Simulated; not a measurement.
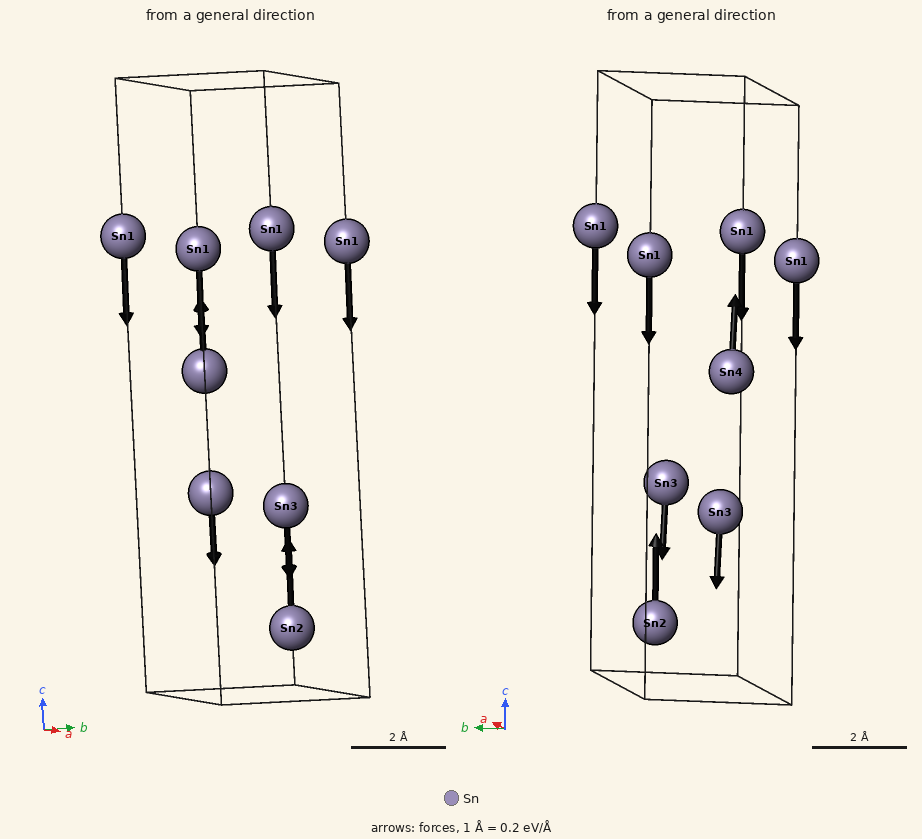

Shown here is a spheres-only view of the crystal, taken from two general directions. Atoms at the boundary of the simulation cell (the box) are drawn once for each face, edge or corner they touch. The arrows are the computed forces on the atoms.

System: Sn. Electronic-structure method: DFT r2SCAN, scalar-relativistic, plane waves, PAW. Parameters: wavefunction cutoff 500 eV, a 14×16×5 sampling of the Brillouin zone, Gaussian smearing of 0.15 eV, no spin polarisation.

Is the structure at rest?

No. The atoms still feel forces of up to about 0.3 eV/Å, far above a usual threshold of 0.01 to 0.03 eV/Å.

Which atom is furthest from force balance?

Sn1 and Sn2, about 0.3 eV/Å.

The model was built from a structure as deposited in the Crystallography Open Database. The crystal was then opened or pressed together across a cut. It was run through an electronic-structure code as a DFT input.

Cost: the r2SCAN single point behind this (4 atoms in its input) needed 6.3 min (wall time) on 2 threads of Intel Xeon at 2.5 GHz (Skylake/Cascade Lake), with a peak memory of 2.3 GiB. The host was shared, and the program was a development build.
